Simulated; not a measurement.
**Geometry relaxation of InCu2 (part 1 of 2)**

InCu2 (P6₃/mmc, 6 atoms in the cell), computed with DFT r2SCAN, scalar-relativistic, plane waves, PAW, no spin polarisation.

The structure derives from an entry of the Crystallography Open Database. It belongs to a series of runs on one base structure; here: structure reported for this formula (P6_3/mmc, No. 194).

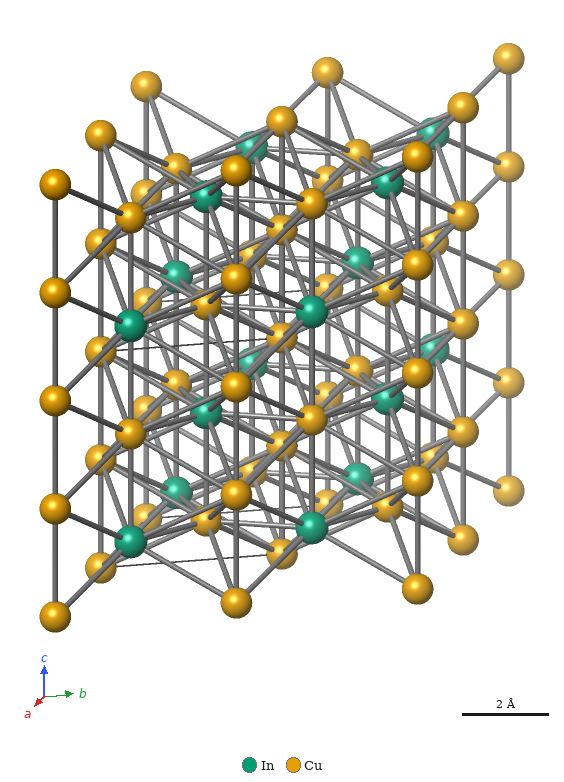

Figure 1. The starting structure (ball-and-stick view of the cell of the calculation, repeated 2 × 2 × 2, seen slightly off an axis).

### Input file
```yaml
crystal:
  lattice:
    - [4.42308728, 0.0, 0.0]
    - [-2.21154364, 3.8305059476, 0.0]
    - [0.0, 0.0, 5.2634603328]
  atoms:
    - { symbol: In, position: [0.3333333333, 0.6666666667, 0.75] }
    - { symbol: In, position: [0.6666666667, 0.3333333333, 0.25] }
    - { symbol: Cu, position: [0.3333333333, 0.6666666667, 0.25] }
    - { symbol: Cu, position: [0.6666666667, 0.3333333333, 0.75] }
    - { symbol: Cu, position: [0.0, 0.0, 0.0] }
    - { symbol: Cu, position: [0.0, 0.0, 0.5] }
basis:
  ecutwfc: 500
kpoints:
  mp_grid: { grid: [12, 12, 8] }
hamiltonian:
  xc: r2scan
scf:
  occupations: { method: gaussian, width: 0.1 }
output:
  forces: true
  stress: true
  eigenvalues: true
  write_density: true
  write_potential: true
  elf: true
  volumetric_format: npy
relax:
  adjacent_minimum: "off"
  f_tol: 0.01
  max_steps: 80
  cell: { stress_tol: 0.05 }
```

Run on 1 thread of Arm Neoverse V2, 128 GiB of memory available, shared host.

Launch command:
```bash
dft run input.yaml --threads 1 --pin off --max-ram 2560MiB --backend cpu --events-out ev --progress --plain --runs-dir out
```

### Output
```
Engine: dft, aarch64-unknown-linux-gnu
Pseudopotentials: kind: paw
Pseudopotential: In, paw, valence charge 13, recommended cutoff 500 eV (meta_gga), In.paw
Pseudopotential: Cu, paw, valence charge 19, recommended cutoff 500 eV (meta_gga), Cu.paw
Functional definition: r2SCAN
  parameter k0 = 0.174
  parameter k1 = 0.065
  parameter a1 = 4.9479
  exchange = r2scan_x(k0 = k0, k1 = k1, a1 = a1)
  correlation = r2scan_c
Crystal: 6 atoms, lattice volume = 89.177 Å³
Basis set: ecut = 500 eV, 2239 PW (Γ), exchange–correlation on 144×144×160 points (64 copies of the dense FFT grid, shifted against one another)
Bands: 62, of which v1, the nominal top of the filled ones, is band 51 counted from 1 (50 counted from 0)
Symmetry: 24 space group operations
Space group: P63/mmc (ITA 194), of the structure as read, at distance tolerance 4.5e-5 Å
k-points: 95 of 1152
Non-local potential: In, projectors of the file, l = 0: 2, l = 1: 2, l = 2: 2, l = 3: 2
Non-local potential: Cu, projectors of the file, l = 0: 3, l = 1: 2, l = 2: 3, l = 3: 1
PAW form: soft (Blöchl's): semilocal exchange-correlation on the pseudo side does not see the compensation charge
PAW frozen core: In, regenerated for the run's functional (the file was generated under x = pbe(κ = 0.804, μ = 0.2195149727645171), c = pbe(β = 0.06672455060314922))
PAW frozen core: Cu, regenerated for the run's functional (the file was generated under x = pbe(κ = 0.804, μ = 0.2195149727645171), c = pbe(β = 0.06672455060314922))
PAW one-centre angular grid: In, 590 points (default); XC on 289 of its mesh's 2783 points in the sphere
PAW one-centre angular grid: Cu, 590 points (default); XC on 160 Gauss nodes
Initial density: superposition of atomic densities (neutral atoms: chi_scale 0, normalization atom), corrected by the library's trained network
Initial wavefunctions: pseudopotential atomic-orbital guess
Functional: x = r2scan, c = r2scan; τ floored in thin density (d = 2e-4 eV/Å³)
SCF iter   1: F=—  HF=-37748.297022 eV  |F-HF|=—  |Δ(HF+E_count)|=         —  Δρ=3.29e-2  dr2=5.87e-1  dr2_τ=1.39e-2  ethr=1.77e-3  ⟨swp⟩=5.8  Hψ=21259  notcnv=0  defer=56
preconditioner: auto → Kerker (q_TF=auto, 2.790 Å⁻¹)  [metal: Δε(μ)=0.012 eV  Ē_g=12.978 eV  σ=0.100 eV  W_gap=0.07  n_scr=22 (ndim 8)  ℏωp=32.9 eV  f_vac=0.000  D(μ)=1.27/eV (n_scr^D=2)]
SCF iter   2: F=—  HF=-37748.261502 eV  |F-HF|=—  |Δ(HF+E_count)|=   3.55e-2  Δρ=1.46e-2  dr2=8.10e-2  dr2_τ=4.89e-3  ethr=5.75e-4  ⟨swp⟩=2.0  Hψ=9626  notcnv=0  defer=410
SCF iter   3: F=—  HF=-37748.213359 eV  |F-HF|=—  |Δ(HF+E_count)|=   4.81e-2  Δρ=7.27e-3  dr2=3.84e-2  dr2_τ=2.13e-4  ethr=7.94e-5  ⟨swp⟩=2.0  Hψ=10770  notcnv=0  defer=410
SCF iter   4: F=—  HF=-37748.205061 eV  |F-HF|=—  |Δ(HF+E_count)|=   8.30e-3  Δρ=3.00e-3  dr2=5.33e-3  dr2_τ=4.20e-5  ethr=3.76e-5  ⟨swp⟩=1.6  Hψ=7996  notcnv=0  defer=410
SCF iter   5: F=—  HF=-37748.204033 eV  |F-HF|=—  |Δ(HF+E_count)|=   1.03e-3  Δρ=1.10e-3  dr2=6.20e-4  dr2_τ=1.05e-5  ethr=5.23e-6  ⟨swp⟩=2.0  Hψ=7621  notcnv=0  defer=410
SCF iter   6: F=—  HF=-37748.204909 eV  |F-HF|=—  |Δ(HF+E_count)|=   8.77e-4  Δρ=5.04e-4  dr2=1.75e-4  dr2_τ=1.70e-6  ethr=6.08e-7  ⟨swp⟩=2.0  Hψ=10209  notcnv=0  defer=410
SCF iter   7: F=—  HF=-37748.204990 eV  |F-HF|=—  |Δ(HF+E_count)|=   8.05e-5  Δρ=1.61e-4  dr2=4.34e-5  dr2_τ=1.88e-7  ethr=1.72e-7  ⟨swp⟩=2.0  Hψ=7901  notcnv=0  defer=410
SCF iter   8: F=—  HF=-37748.204983 eV  |F-HF|=—  |Δ(HF+E_count)|=   6.82e-6  Δρ=4.16e-5  dr2=2.78e-6  dr2_τ=2.36e-8  ethr=4.26e-8  ⟨swp⟩=2.0  Hψ=7825  notcnv=0  defer=410
SCF iter   9: F=—  HF=-37748.204983 eV  |F-HF|=—  |Δ(HF+E_count)|=   4.07e-7  Δρ=2.48e-5  dr2=3.79e-7  dr2_τ=2.98e-9  ethr=2.73e-9  ⟨swp⟩=2.0  Hψ=8650  notcnv=0  defer=410
SCF iter  10: F=-37748.204982 eV  HF=-37748.204982 eV  |F-HF|=5.16e-8  |Δ(HF+E_count)|=   2.61e-8  Δρ=8.09e-6  dr2=4.12e-8  dr2_τ=3.24e-10  ethr=9.80e-11  ⟨swp⟩=12.4  Hψ=39544  notcnv=0
SCF 1 converged in 10 iterations: F = -37748.204982 eV  dr2 = 4.12e-8
  greatest PAW one-centre occupation: 1.000 electrons in one spin orbital (limit 2), on the Cu atom at site 5 (counted from 0), in its partial waves of l = 0
relax step   1: F+E_penalty+E_count = -37748.20498243 eV  Δ(F+E_penalty+E_count) = +0.000e0 eV  max|allowed force component| = 2.220e-16 eV/Å  Δτ_max = 0.0000 Å  P = +0.052 GPa  Ω = 89.177 Å³  (10 SCF iters, dr2 threshold 1.00e-7 eV, accepted)
Crystal: 6 atoms, lattice volume = 89.202 Å³
Initial density: handed on by an earlier stage of this run
Initial wavefunctions: those handed on with the density
iter 1 solved again at ethr=1.15e-7 eV; its pass at ethr=3.10e-3 eV (dr2=1.17e-4 eV) is discarded
SCF iter   1: F=—  HF=-37748.204964 eV  |F-HF|=—  |Δ(HF+E_count)|=         —  Δρ=4.35e-4  dr2=1.54e-4  dr2_τ=1.31e-3  ethr=1.15e-7  ⟨swp⟩=3.0  Hψ=26672  notcnv=0
preconditioner: auto → Kerker (q_TF=auto, 2.790 Å⁻¹)  [metal: Δε(μ)=0.013 eV  Ē_g=12.829 eV  σ=0.100 eV  W_gap=0.07  n_scr=22 (ndim 8)  ℏωp=32.9 eV  f_vac=0.000  D(μ)=1.26/eV (n_scr^D=2)]
SCF iter   2: F=—  HF=-37748.206659 eV  |F-HF|=—  |Δ(HF+E_count)|=   1.69e-3  Δρ=1.49e-4  dr2=1.06e-5  dr2_τ=1.14e-6  ethr=1.15e-7  ⟨swp⟩=2.0  Hψ=10739  notcnv=0
SCF iter   3: F=—  HF=-37748.206663 eV  |F-HF|=—  |Δ(HF+E_count)|=   4.20e-6  Δρ=1.27e-4  dr2=1.18e-5  dr2_τ=1.38e-7  ethr=1.04e-8  ⟨swp⟩=2.0  Hψ=10720  notcnv=0
SCF iter   4: F=—  HF=-37748.206662 eV  |F-HF|=—  |Δ(HF+E_count)|=   8.32e-7  Δρ=6.05e-5  dr2=2.30e-6  dr2_τ=3.69e-8  ethr=1.04e-8  ⟨swp⟩=2.0  Hψ=7935  notcnv=0
SCF iter   5: F=—  HF=-37748.206663 eV  |F-HF|=—  |Δ(HF+E_count)|=   8.19e-7  Δρ=2.73e-5  dr2=6.20e-7  dr2_τ=6.76e-9  ethr=5.88e-10  ⟨swp⟩=9.5  Hψ=47068  notcnv=0
SCF iter   6: F=-37748.206663 eV  HF=-37748.206663 eV  |F-HF|=8.50e-8  |Δ(HF+E_count)|=   4.46e-9  Δρ=2.21e-5  dr2=2.87e-7  dr2_τ=1.90e-9  ethr=5.88e-10  ⟨swp⟩=9.0  Hψ=39161  notcnv=0
SCF 2 converged in 6 iterations: F = -37748.206663 eV  dr2 = 2.87e-7
relax step   2: F+E_penalty+E_count = -37748.20666292 eV  Δ(F+E_penalty+E_count) = -1.680e-3 eV  max|allowed force component| = 9.869e-17 eV/Å  Δτ_max = 0.0000 Å  P = +0.020 GPa  Ω = 89.202 Å³  energy of the carried Pulay correction = -4.056e-6 eV  (6 SCF iters, dr2 threshold 6.00e-7 eV, accepted)
Crystal: 6 atoms, lattice volume = 89.220 Å³
iter 1 solved again at ethr=5.90e-9 eV; its pass at ethr=3.10e-3 eV (dr2=6.02e-6 eV) is discarded
SCF iter   1: F=—  HF=-37748.206650 eV  |F-HF|=—  |Δ(HF+E_count)|=         —  Δρ=9.95e-5  dr2=6.71e-6  dr2_τ=2.60e-5  ethr=5.90e-9  ⟨swp⟩=2.2  Hψ=22499  notcnv=0
preconditioner: auto → Kerker (q_TF=auto, 2.790 Å⁻¹)  [metal: Δε(μ)=0.014 eV  Ē_g=12.828 eV  σ=0.100 eV  W_gap=0.08  n_scr=22 (ndim 8)  ℏωp=32.9 eV  f_vac=0.000  D(μ)=1.25/eV (n_scr^D=2)]
SCF iter   2: F=—  HF=-37748.206682 eV  |F-HF|=—  |Δ(HF+E_count)|=   3.27e-5  Δρ=5.68e-5  dr2=1.67e-6  dr2_τ=5.52e-8  ethr=5.90e-9  ⟨swp⟩=2.0  Hψ=10729  notcnv=0
SCF iter   3: F=—  HF=-37748.206682 eV  |F-HF|=—  |Δ(HF+E_count)|=   3.30e-7  Δρ=2.46e-5  dr2=4.36e-7  dr2_τ=9.05e-9  ethr=1.63e-9  ⟨swp⟩=2.0  Hψ=8052  notcnv=0
SCF iter   4: F=—  HF=-37748.206682 eV  |F-HF|=—  |Δ(HF+E_count)|=   3.53e-8  Δρ=1.29e-5  dr2=1.65e-7  dr2_τ=1.79e-9  ethr=4.28e-10  ⟨swp⟩=1.0  Hψ=5890  notcnv=0
SCF iter   5: F=—  HF=-37748.206682 eV  |F-HF|=—  |Δ(HF+E_count)|=   4.89e-8  Δρ=1.22e-5  dr2=8.36e-8  dr2_τ=4.95e-10  ethr=1.62e-10  ⟨swp⟩=2.0  Hψ=7928  notcnv=0
SCF iter   6: F=-37748.206682 eV  HF=-37748.206682 eV  |F-HF|=5.39e-9  |Δ(HF+E_count)|=   6.08e-9  Δρ=3.50e-6  dr2=1.05e-8  dr2_τ=1.43e-10  ethr=4.55e-11  ⟨swp⟩=7.0  Hψ=32488  notcnv=0
SCF 3 converged in 6 iterations: F = -37748.206682 eV  dr2 = 1.05e-8
relax step   3: F+E_penalty+E_count = -37748.20668193 eV  Δ(F+E_penalty+E_count) = -1.901e-5 eV  max|allowed force component| = 3.870e-16 eV/Å  Δτ_max = 0.0000 Å  P = -0.002 GPa  Ω = 89.220 Å³  energy of the carried Pulay correction = -1.124e-5 eV  (6 SCF iters, dr2 threshold 4.64e-8 eV, accepted)
Initial wavefunctions: pseudopotential atomic-orbital guess (no wavefunctions were taken with the density)
iter 1 solved again at ethr=7.15e-9 eV; its pass at ethr=3.10e-3 eV (dr2=7.30e-6 eV) is discarded
SCF iter   1: F=—  HF=-37748.206673 eV  |F-HF|=—  |Δ(HF+E_count)|=         —  Δρ=5.94e-5  dr2=7.30e-8  dr2_τ=4.33e-8  ethr=7.15e-9  ⟨swp⟩=3.9  Hψ=38790  notcnv=0
preconditioner: auto → Kerker (q_TF=auto, 2.790 Å⁻¹)  [metal: Δε(μ)=0.014 eV  Ē_g=12.827 eV  σ=0.100 eV  W_gap=0.08  n_scr=22 (ndim 8)  ℏωp=32.9 eV  f_vac=0.000  D(μ)=1.25/eV (n_scr^D=2)]
SCF iter   2: F=—  HF=-37748.206686 eV  |F-HF|=—  |Δ(HF+E_count)|=   1.29e-5  Δρ=3.03e-5  dr2=2.13e-8  dr2_τ=1.88e-7  ethr=7.16e-11  ⟨swp⟩=2.0  Hψ=9205  notcnv=0
SCF iter   3: F=—  HF=-37748.206691 eV  |F-HF|=—  |Δ(HF+E_count)|=   5.25e-6  Δρ=9.75e-6  dr2=3.95e-8  dr2_τ=6.04e-9  ethr=2.09e-11  ⟨swp⟩=2.0  Hψ=10547  notcnv=0  recentre
SCF iter   4: F=—  HF=-37748.206691 eV  |F-HF|=—  |Δ(HF+E_count)|=   1.58e-7  Δρ=1.08e-6  dr2=5.65e-10  dr2_τ=6.82e-11  ethr=2.09e-11  ⟨swp⟩=2.0  Hψ=8252  notcnv=0
SCF iter   5: F=—  HF=-37748.206691 eV  |F-HF|=—  |Δ(HF+E_count)|=   1.78e-9  Δρ=3.45e-7  dr2=7.04e-11  dr2_τ=6.11e-12  ethr=1.00e-12  ⟨swp⟩=2.0  Hψ=8286  notcnv=0
SCF iter   6: F=—  HF=-37748.206691 eV  |F-HF|=—  |Δ(HF+E_count)|=  1.02e-10  Δρ=4.66e-7  dr2=1.01e-10  dr2_τ=1.37e-12  ethr=1.00e-12  ⟨swp⟩=6.3  Hψ=26060  notcnv=0
SCF iter   7: F=-37748.206691 eV  HF=-37748.206691 eV  |F-HF|=7.28e-12  |Δ(HF+E_count)|=    0.00e0  Δρ=1.46e-7  dr2=1.30e-11  dr2_τ=3.37e-13  ethr=1.00e-12  ⟨swp⟩=4.0  Hψ=24184  notcnv=0
SCF 4 converged in 7 iterations: F = -37748.206691 eV  dr2 = 1.30e-11
relax step   4: F+E_penalty+E_count = -37748.20669137 eV  Δ(F+E_penalty+E_count) = -9.440e-6 eV  max|allowed force component| = 3.701e-16 eV/Å  Δτ_max = 0.0000 Å  P = -0.002 GPa  Ω = 89.220 Å³  stress off target by 5.10e-3 GPa  SCF on the basis re-selected at this cell (its energy is not comparable with the rows above)  (7 SCF iters)
```

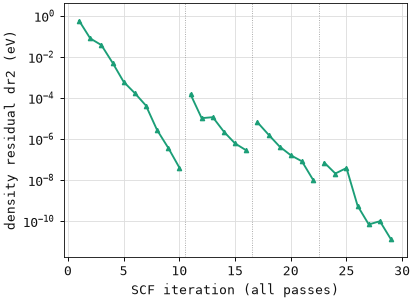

Figure 2. Convergence of the self-consistent field: density residual dr2 against the SCF iteration. The dotted lines part the SCF passes of the relaxation: geometry steps, rejected trials and re-solves on a re-selected basis. The passes take 10, 6, 6 and 7 iterations.

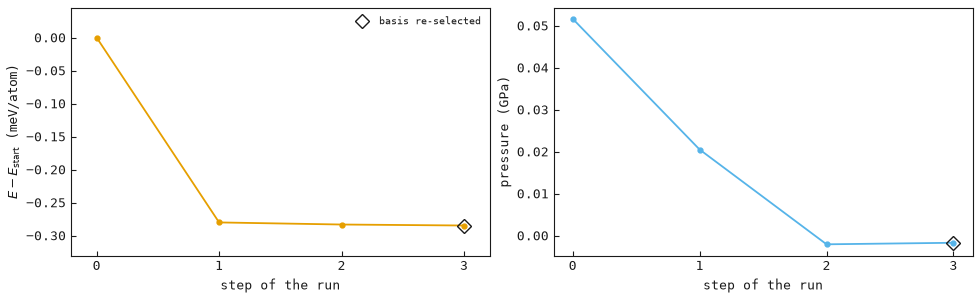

Figure 3. Progress of the relaxation, step by step (the first geometry is step 0 here and step 1 in the log). Over 2 geometry steps the energy falls by 0.3 meV per atom. All forces vanish by symmetry, so only the cell relaxes. Pressure: 0.05 GPa at the start and 0.00 GPa at the end. No atom moves by more than 0.005 Å relative to the cell. Among the contacts that change: In1–Cu3 2.632 → 2.643 Å, Cu5–Cu6 2.632 → 2.643 Å, In1–Cu4 2.554 → 2.549 Å. The space group stays P6_3/mmc (No. 194). A last SCF at the same geometry on a re-selected plane-wave basis shifts the energy by next to nothing (0.0 meV per atom). (Atoms are counted from 1 in the order of the input.)

Cost: the r2SCAN cell relaxation behind this (6 atoms in its input) needed 5.9 min on one thread of Arm Neoverse V2. The machine was shared, and the program was a development build.
